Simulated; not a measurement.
# Si23Ge24Pb (cell charge +1, with a compensating background) (cell with a defect): what the fields show

```
Pb Si Ge
1.0
     3.94297   -6.82942    6.50999
     3.94297    6.82942    6.50999
    -7.88594    0.00000    6.50999
Pb Si Ge
1 23 24
Direct
  0.79099 0.45766 0.62433
  0.12352 0.79018 0.95685
  0.45545 0.62771 0.79407
  0.96105 0.62741 0.28878
  0.29009 0.45828 0.12572
  0.62209 0.79371 0.45511
  0.96074 0.12211 0.79438
  0.29238 0.95675 0.62495
  0.62178 0.28876 0.96037
  0.79162 0.95905 0.12342
  0.12704 0.28844 0.45543
  0.45777 0.12444 0.29110
  0.45335 0.28901 0.62413
  0.79158 0.62689 0.96338
  0.13005 0.45824 0.79356
  0.62234 0.45747 0.28668
  0.95794 0.29240 0.12496
  0.29163 0.62461 0.45907
  0.62573 0.95829 0.79128
  0.96023 0.79672 0.62491
  0.29155 0.12412 0.95810
  0.45745 0.79143 0.12489
  0.79080 0.12001 0.45567
  0.12477 0.95822 0.29079
  0.65521 0.32188 0.48854
  0.99888 0.66555 0.83222
  0.33669 0.50121 0.66743
  0.83454 0.50077 0.17003
  0.16750 0.33310 0.00207
  0.49965 0.66568 0.33315
  0.83410 0.00336 0.66787
  0.16873 0.83417 0.49977
  0.49981 0.16632 0.83235
  0.66643 0.83540 0.00083
  0.99902 0.16648 0.33299
  0.33366 0.00033 0.16700
  0.33299 0.16375 0.49898
  0.65566 0.50445 0.85456
  0.02123 0.32233 0.67111
  0.49709 0.33231 0.16633
  0.83347 0.16873 0.00069
  0.16736 0.50014 0.33540
  0.50207 0.83402 0.66680
  0.83778 0.68790 0.48900
  0.16868 0.99730 0.83454
  0.33064 0.66787 0.00201
  0.66565 0.99966 0.33042
  0.00120 0.83535 0.16397
```

The program warned that a starting moment wasn't kept; spin-polarised, but the moments vanished.

The calculation used an electronic-structure code, DFT PBE, scalar-relativistic, plane waves, PAW.

Core electrons are frozen (PAW), and the valence fields are smoothed inside the atomic spheres.

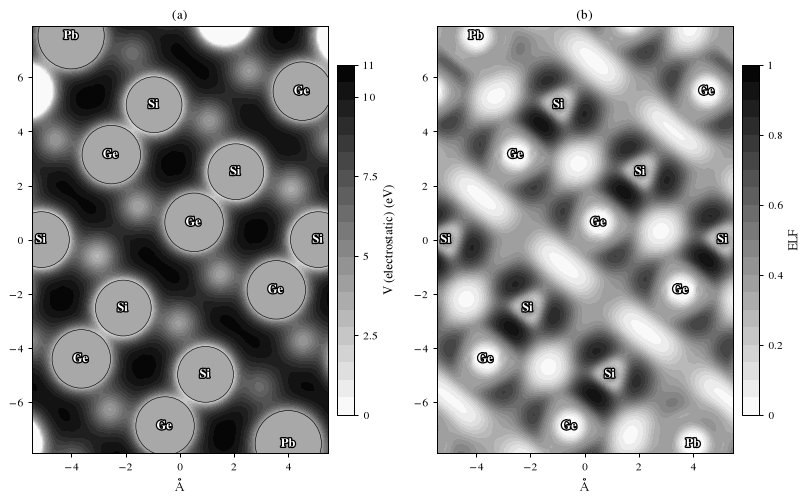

Figure 1. (a) electrostatic potential energy of an electron; (b) electron localisation function on the (101̄) plane of the calculation cell. Grey discs cover the atomic cores in the potential map.

> Interpret the plot.

The plane passes through Pb, Si and Ge nuclei. Si–Ge (2.42 Å): the ELF peaks at about 0.95 between the atoms: localised, covalent bonding. Si–Ge (2.43 Å): the ELF peaks at about 0.95 between the atoms (a covalent bond). Outside the cores the potential energy rises away from the atoms and is highest about 2.3 Å from the nearest atoms; its zero is arbitrary.

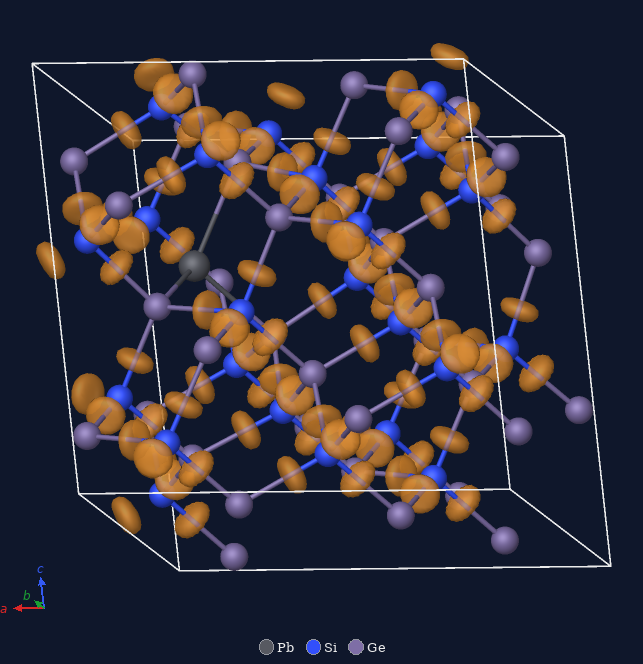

Figure 2. Isosurface of the ELF at 0.85 (orange), seen at an oblique angle. Only the valence region is drawn (cores and ρ < 0.01 e/Å³ removed). Sticks mark near contacts.

> Where are the electrons localised?

The surface consists of 92 regions between bonded Ge–Si atoms (shared pairs), counted in one cell of 48 atoms. Any copies at cell faces, edges or corners count once. Profiles from the grid: Si–Ge (2.39 Å): the ELF peaks at about 0.90 between the atoms; a covalent bond. Ge–Pb (2.65 Å): the ELF peaks at about 0.65 between the atoms.

Time and hardware: a run of the PBE relaxation behind this (48 atoms in its input) took 6.9 min on 4 threads of Arm Neoverse V1, with a peak memory of 4.7 GiB. The command was `dft run input.yaml --threads 4 --pin off --max-ram 6144MiB --backend cpu --events-out ev --progress --plain --runs-dir out`. The host was shared, so the time is rough. The program was a development build.
